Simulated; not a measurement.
A structure file:

```
CELL_PARAMETERS angstrom
5.14500 0.00000 0.00000
0.00000 5.14500 0.00000
0.00000 0.00000 16.52700
ATOMIC_POSITIONS crystal
K 0.00000 0.50000 0.00000
K 0.50000 0.00000 0.00000
K 0.00000 0.00000 0.15530
K 0.50000 0.50000 0.34470
Br 0.00000 0.00000 0.35390
Br 0.50000 0.50000 0.14610
O 0.00000 0.00000 0.00000
K 0.50000 0.00000 0.50000
K 0.00000 0.50000 0.50000
K 0.50000 0.50000 0.65530
K 0.00000 0.00000 0.84470
Br 0.50000 0.50000 0.85390
Br 0.00000 0.00000 0.64610
O 0.50000 0.50000 0.50000
```

> Say what kind of structure these coordinates give.

Chemical formula K4Br2O. Space group I4/mmm (No. 139), lattice body-centred tetragonal. Atoms per cell: 14 (8 K, 4 Br, 2 O). The neighbours of Br are nine K at 3.28 to 3.64 Å. Each O is bonded to six K in an octahedral arrangement at 2.57 Å. The bonds build a three-dimensional framework.

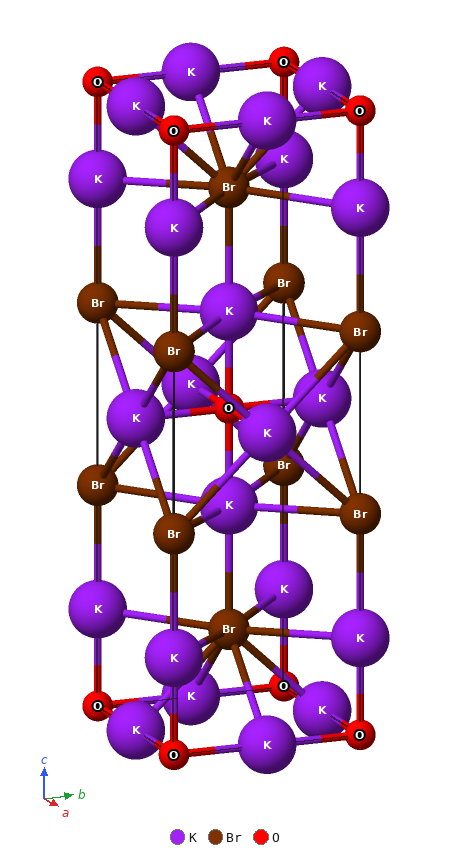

The figure gives a ball-and-stick picture of the atoms, viewed slightly off an axis. Atoms at the boundary of the conventional unit cell (the box) are drawn once for each face, edge or corner they touch. Colours: potassium purple, bromine brown, oxygen red.

The structure was taken from a structure as deposited in the Crystallography Open Database. Earlier steps of the study may have refined or changed the cell and positions. It went into a calculation with the program.

Time and hardware: the PBE single point behind this (7 atoms in its input) needed 25 s (wall time) on one thread of Intel Xeon at 2.5 GHz (Skylake/Cascade Lake), with a peak memory of 0.52 GiB. Launch command: `dft run input.yaml --threads 1 --pin off --max-ram 2560MiB --backend cpu --events-out ev --progress --plain --runs-dir out`. The host was shared, so the time is rough. The program was a development build.
